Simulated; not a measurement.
SrF2

Input file:

```
crystal:
  lattice:
    - [-5.8565596897, 5.8565596897, -5.8565596897]
    - [5.8565596897, 5.8565596897, 5.8565596897]
    - [5.8565596897, -5.8565596897, -5.8565596897]
  atoms:
    - { symbol: Sr, position: [0.25, 0.75, 0.0] }
    - { symbol: Sr, position: [0.0, 0.0, 0.0] }
    - { symbol: Sr, position: [0.5, 0.75, 0.75] }
    - { symbol: Sr, position: [0.75, 0.25, 0.0] }
    - { symbol: Sr, position: [0.25, 0.0, 0.75] }
    - { symbol: Sr, position: [0.5, 0.5, 0.0] }
    - { symbol: Sr, position: [0.0, 0.25, 0.75] }
    - { symbol: Sr, position: [0.75, 0.75, 0.5] }
    - { symbol: Sr, position: [0.5, 0.0, 0.5] }
    - { symbol: Sr, position: [0.75, 0.5, 0.75] }
    - { symbol: Sr, position: [0.0, 0.75, 0.25] }
    - { symbol: Sr, position: [0.25, 0.25, 0.5] }
    - { symbol: Sr, position: [0.0, 0.5, 0.5] }
    - { symbol: Sr, position: [0.75, 0.0, 0.25] }
    - { symbol: Sr, position: [0.5, 0.25, 0.25] }
    - { symbol: Sr, position: [0.25, 0.5, 0.25] }
    - { symbol: F, position: [0.25, 0.25, 0.75] }
    - { symbol: F, position: [0.0, 0.5, 0.75] }
    - { symbol: F, position: [0.5, 0.25, 0.5] }
    - { symbol: F, position: [0.75, 0.75, 0.75] }
    - { symbol: F, position: [0.25, 0.5, 0.5] }
    - { symbol: F, position: [0.5, 0.0, 0.75] }
    - { symbol: F, position: [0.0, 0.75, 0.5] }
    - { symbol: F, position: [0.75, 0.25, 0.25] }
    - { symbol: F, position: [0.5, 0.5, 0.25] }
    - { symbol: F, position: [0.75, 0.0, 0.5] }
    - { symbol: F, position: [0.0, 0.25, 0.0] }
    - { symbol: F, position: [0.25, 0.75, 0.25] }
    - { symbol: F, position: [0.0, 0.0, 0.25] }
    - { symbol: F, position: [0.75, 0.5, 0.0] }
    - { symbol: F, position: [0.5, 0.75, 0.0] }
    - { symbol: F, position: [0.25, 0.0, 0.0] }
    - { symbol: F, position: [0.25, 0.75, 0.75] }
    - { symbol: F, position: [0.0, 0.0, 0.75] }
    - { symbol: F, position: [0.5, 0.75, 0.5] }
    - { symbol: F, position: [0.75, 0.25, 0.75] }
    - { symbol: F, position: [0.25, 0.0, 0.5] }
    - { symbol: F, position: [0.5, 0.5, 0.75] }
    - { symbol: F, position: [0.0, 0.25, 0.5] }
    - { symbol: F, position: [0.75, 0.75, 0.25] }
    - { symbol: F, position: [0.5, 0.0, 0.25] }
    - { symbol: F, position: [0.75, 0.5, 0.5] }
    - { symbol: F, position: [0.0, 0.75, 0.0] }
    - { symbol: F, position: [0.25, 0.25, 0.25] }
    - { symbol: F, position: [0.0, 0.5, 0.25] }
    - { symbol: F, position: [0.75, 0.0, 0.0] }
    - { symbol: F, position: [0.5, 0.25, 0.0] }
    - { symbol: F, position: [0.25, 0.5, 0.0] }
basis:
  ecutwfc: 420
  xc_grid: 2
kpoints:
  mp_grid: { grid: [2, 2, 2], shift: [0.5, 0.5, 0.5] }
hamiltonian:
  xc: pbe
scf:
  occupations: { method: gaussian, width: 0.01 }
output:
  forces: true
  stress: true
  eigenvalues: true
  write_density: true
  write_potential: true
  elf: true
  volumetric_format: npy
```

Command:

```sh
dft run input.yaml --threads 8 --pin off --max-ram 20480MiB --backend cpu --events-out ev --progress --plain --runs-dir out
```

Space group Fm-3m.

The calculation used an electronic-structure code, DFT PBE, scalar-relativistic, plane waves, PAW.

The density is the valence pseudo-density of a PAW calculation; it isn't the true density close to the nuclei.

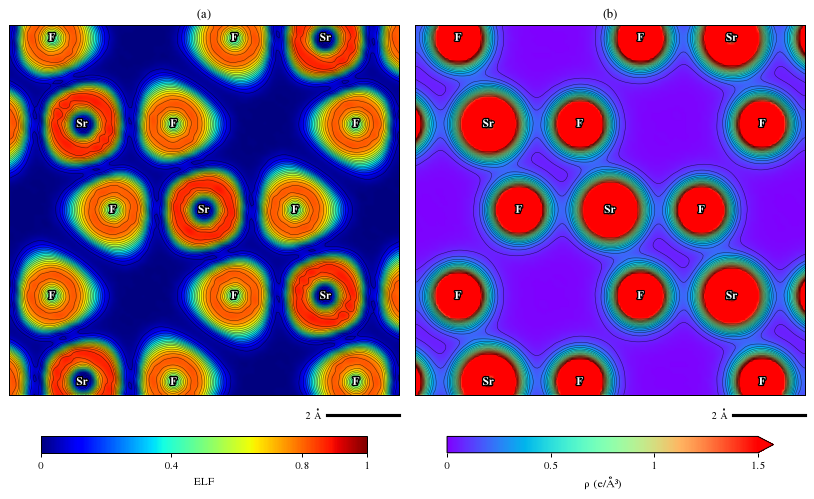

Figure 1. (a) ELF; (b) valence charge density (pseudo) on the (010) plane of the calculation cell.

**What do the fields say about this system?**

The plane passes through Sr and F nuclei. Sr–F (2.54 Å): ρ at the midpoint is about 0.21 e/Å³; the ELF is about 0.10 at the midpoint: a largely ionic contact. The density dies away to nearly zero in the voids. The features right at Sr lie inside the PAW spheres, where the map follows smoothed inner orbitals and isn't to be read closely.

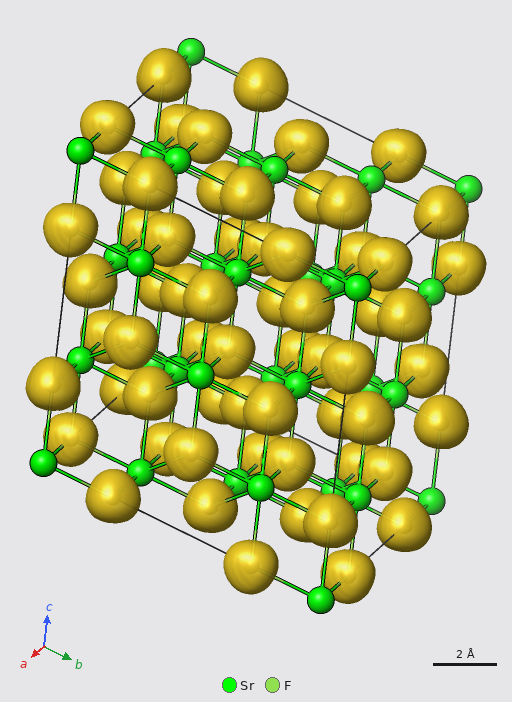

Figure 2. Isosurface of the ELF at 0.65 (yellow), seen slightly off an axis. Only the valence region is drawn (cores and ρ < 0.01 e/Å³ removed). Sticks mark near contacts.

**What do the ELF domains correspond to?**

The ELF exceeds this value in 32 regions wrapped around F (the valence shell of each), counted in one cell of 48 atoms. Any copies at cell faces, edges or corners count once.

**Metal or insulator at this level of theory?**

It is gapped, with a Kohn–Sham gap of 7.3 eV on the k-point mesh (the band edges may lie off the mesh, which would make the gap smaller).

Time and hardware: the PBE single point behind this (48 atoms in its input) took 6.8 s of wall time on 8 threads of Arm Neoverse V1, with a peak memory of 1.9 GiB. The host was shared, so the time is rough. The program was a development build.
